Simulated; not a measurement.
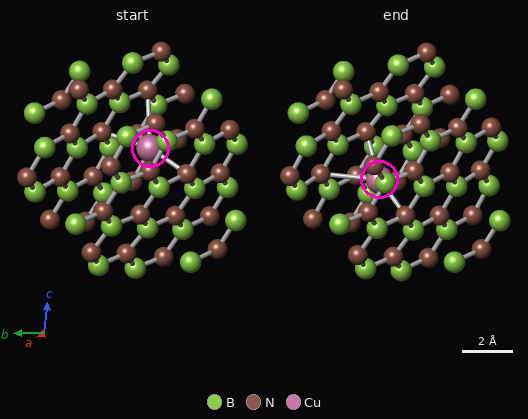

The two relaxed end points of a path for a defect cell of composition CuB16N16 (cell charge +1) (33 atoms in the cell). The picture is a ball-and-stick view of the atoms within 5.2 Å of the middle of the path, seen from a free direction. The moving atom is ringed, with any periodic copies. Bonds to atoms that aren't drawn are left out.

These are results of DFT PBE+D3(BJ), scalar-relativistic, plane waves, PAW, not measurements.

Settings: plane-wave cutoff 420 eV; k-point mesh 2 × 2 × 2; Gaussian smearing 0.02 eV; 5 movable images; climbing image.

Q: What barrier does the band find between them, and by what path?

A: The two ends have the same energy, and the highest point, image 3, lies 0.170 eV above the start. The Cu atom travels furthest, 1.91 Å from end to end, along [0 1 −1], on a path that bends up to 0.22 Å away from the straight line. At the highest image its nearest neighbour (N) is 1.95 Å away, against 1.95 Å at the start, and the surrounding atoms stand up to 0.17 Å off the mean of their end positions. The band converged in 8 iterations, with a climbing image at the top.

Energies of the converged images:

| image | path (Å) | E (eV) |
| --- | --- | --- |
| 0 | 0.00 | 0.000 |
| 1 | 0.36 | 0.033 |
| 2 | 0.71 | 0.116 |
| 3 | 1.07 | 0.170 |
| 4 | 1.43 | 0.116 |
| 5 | 1.79 | 0.032 |
| 6 | 2.14 | 0.000 |

The geometry at the top of the path:

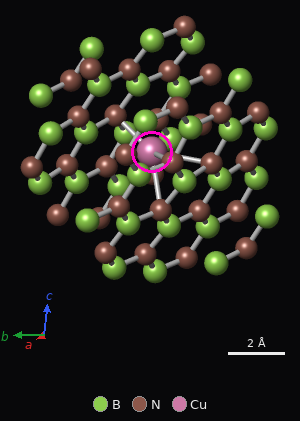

Limits of the set-up: the periodic images lie only 6.7 Å apart, so the values are limited by the cell's size; the cell is charged, on a uniform background, and energies carry no finite-size correction.

Cost: 2.1 min on 4 threads of Intel(R) Xeon(R) Platinum 8375C CPU @ 2.90GHz (Ice Lake), on a shared host, peak memory 1.3 GiB.
